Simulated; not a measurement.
# A point defect in HfSiO4: what the electrons do

Supercell: a = 6.57 Å, b = 6.57 Å, c = 11.93 Å, α = 90.00°, β = 90.00°, γ = 90.00°.

Method: DFT PBE, scalar-relativistic, plane waves, PAW.

Core electrons are frozen (PAW), so the maps are meaningful between the atoms, not at the nuclei.

## 1. The defect

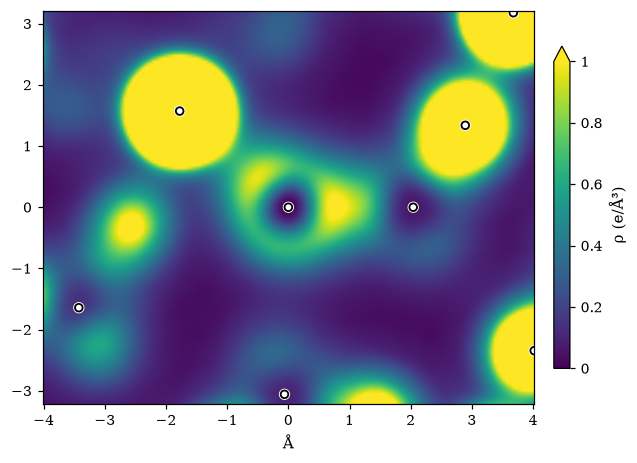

A point defect in HfSiO4, in a 48-site supercell (relaxed): valence pseudo-density, on a plane through the defect site (centre) and two of its neighbours; periodic copies of the defect may show near the edges. Circles mark nuclei.

Host space group I4_1/amd; k mesh 2×2×1, Gaussian smearing of 0.05 eV; spin-polarised. Periodic copies of the defect are only 6.6 Å apart, so its states may overlap. The defect started at one place with small seeded moments; other sites and spin states weren't tried.

> Which defect is it: P on an oxygen site, an oxygen vacancy or a silicon vacancy?

P on an oxygen site: the site holds an atom whose density differs from that of its host twins. Counted by group (filled d shells left out), the cell holds 1 valence electron fewer than the perfect one.

## 2. Spin

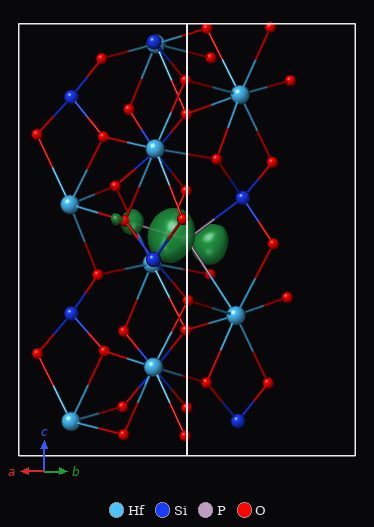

P on an oxygen site in HfSiO4 (48-site supercell, relaxed). Spin density (up less down): green surfaces at +0.1, none at −0.1 e/Å³, in the supercell (defect at the centre) seen along [110].

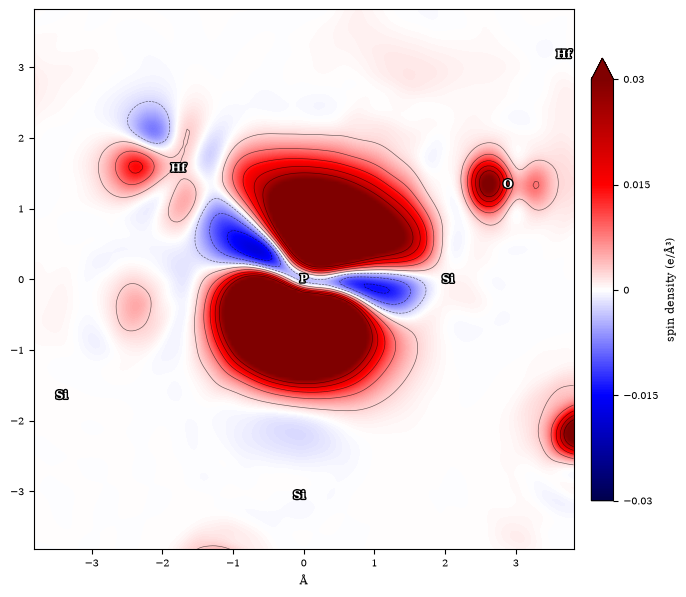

Second picture: a map on a plane through the defect site (centre) and two of its neighbours; periodic copies of the defect may show near the edges.

> How large is the moment, and where does it sit?

The supercell carries 1.0 μB.
The unpaired spin is localised: over 95 % of it stands above the even share that like atoms far from the site hold, and about 70 % lies on the three atoms within 2.4 Å of the site, out of 48. The largest shares are on the P atom at the site (65 %) and one O atom 2.6 Å from the site (10 %).
Shares are sums over atomic cells sized by the Bader volumes, so neighbours' cells catch the tails of the central atom's orbitals, and their own moments can be near zero or opposite.

## 3. States near the Fermi level

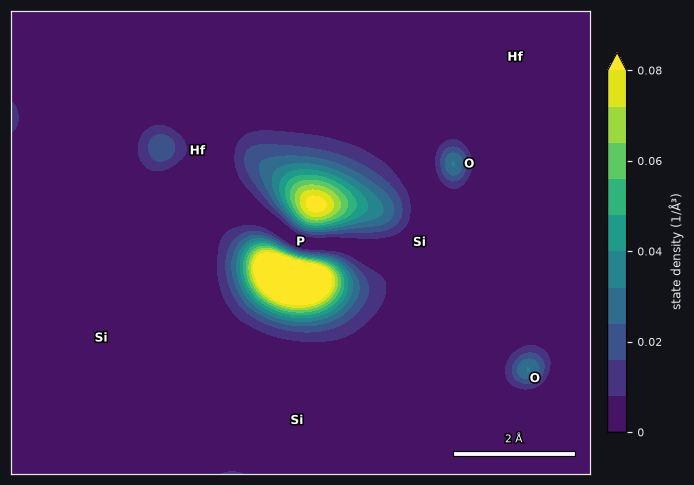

P on an oxygen site in HfSiO4 (48-site supercell, relaxed). Density of the Kohn–Sham states between +0.20 and +0.62 eV from the Fermi level (set midway between the highest filled and lowest empty level), scaled to one electron: a map on a plane through the defect site (centre) and two of its neighbours; periodic copies of the defect may show near the edges.

> Is this a localised defect state, and where does it sit?

The state is localised: about 95 % of it stands above the even share that like atoms far from the site hold, and about 60 % lies on the three atoms within 2.4 Å of the site, out of 48. The largest shares are on the P atom at the site (60 %) and one O atom 2.6 Å from the site (10 %).
- Shares are sums over atomic cells sized by the Bader volumes.
- Projected on a minimal set of atomic orbitals, a measure other than the cells, its character is P 3p (55 %), O 2p (20 %) and Hf 5d (10 %).
- The window holds 1 spin-orbital, empty, all of one spin.
- The perfect supercell's gap on this k mesh is 5.5 eV (semilocal functionals narrow gaps, and a coarse mesh can miss the band edges).

## 4. Another window

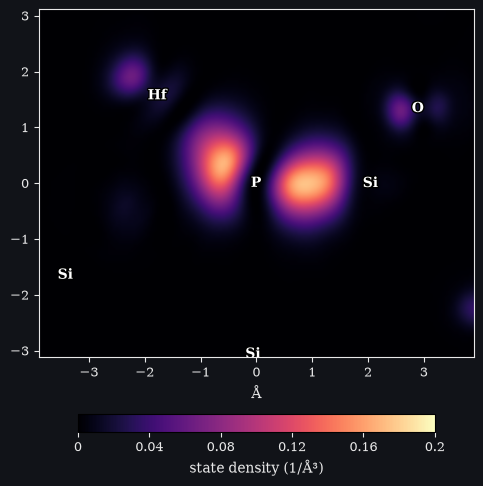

P on an oxygen site in HfSiO4 (48-site supercell, relaxed). Density of the Kohn–Sham states between −1.93 and −1.35 eV from the Fermi level (set midway between the highest filled and lowest empty level), scaled to one electron: a map on a plane through the defect site (centre) and two of its neighbours; periodic copies of the defect may show near the edges.

> Is this a localised defect state, and where does it sit?

The summed density of these states is localised: about 85 % of it stands above the even share that like atoms far from the site hold, and about 50 % lies on the three atoms within 2.4 Å of the site, out of 48. The largest shares are on the P atom at the site (40 %), one O atom 2.9 Å from the site (10 %), one O atom 2.7 Å from the site (10 %) and one O atom 2.7 Å from the site (under 10 %).
- Shares are sums over atomic cells sized by the Bader volumes.
- Projected on a minimal set of atomic orbitals, a measure other than the cells, its character is O 2p (45 %), P 3p (35 %) and Hf 5d (10 %).
- The window holds 2 spin-orbitals, filled.
- The perfect supercell's gap on this k mesh is 5.5 eV (semilocal functionals narrow gaps, and a coarse mesh can miss the band edges).

## 5. Changing the charge

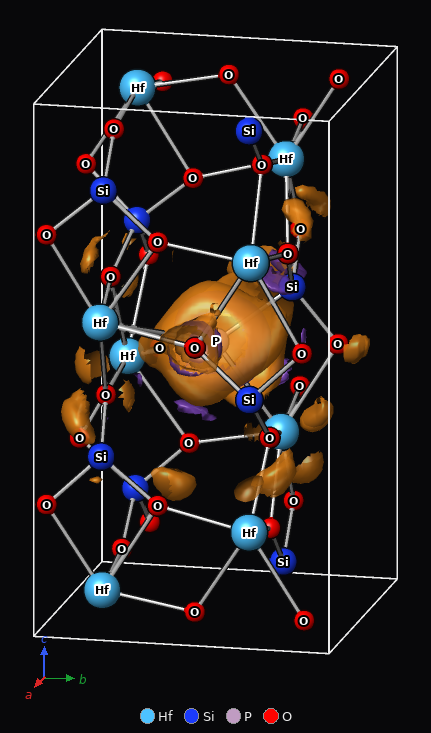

P on an oxygen site in HfSiO4 (48-site supercell, charge −1 at the neutral defect's positions). Change of density from the neutral defect, for each electron added, positive where density is gained: orange surfaces at +0.01 and purple ones at −0.01 1/Å³, in the supercell (defect at the centre) seen slightly off an axis (the regions close to the nuclei are left out). Cores are masked to 1.0 Å (Hf), 0.8 Å (Si), 0.8 Å (P) and 0.6 Å (O).

Host space group I4_1/amd; k mesh 2×2×1, Gaussian smearing of 0.05 eV; spin-polarised; the charge is compensated by a uniform background, with no correction for the cell's size. The P atom has relaxed 0.7 Å away from where it was put; distances are from its end position. Periodic copies of the defect are only 6.6 Å apart, so its states may overlap. The defect started at one place with small seeded moments; other sites and spin states weren't tried.

> Where does the charge come from or go?

The map is the change of the whole density, so it holds the host's screening as well as the carrier: about 35 % of it stands above the even share that like atoms far from the site hold, and about 35 % lies on the three atoms within 2.4 Å of the site, out of 48. The largest shares are on the P atom at the site (30 %). Shares are sums over atomic cells sized by the Bader volumes. The moment goes from 1.0 to 0.0 μB. The moment changes by about one μB, so the electron added is of one spin; this alone doesn't say whether it belongs to the defect or to a host band.

Timing: 5 timed runs behind this (inputs of 48 atoms) needed 7.7 s to 4.3 min of wall time each (median 2.5 min), on 4 threads of Arm Neoverse V2. Launch command: `dft run input.yaml --threads 4 --pin off --max-ram 10240MiB --backend cpu --events-out ev --progress --plain --runs-dir out`. The machines were shared, and the program was a development build.
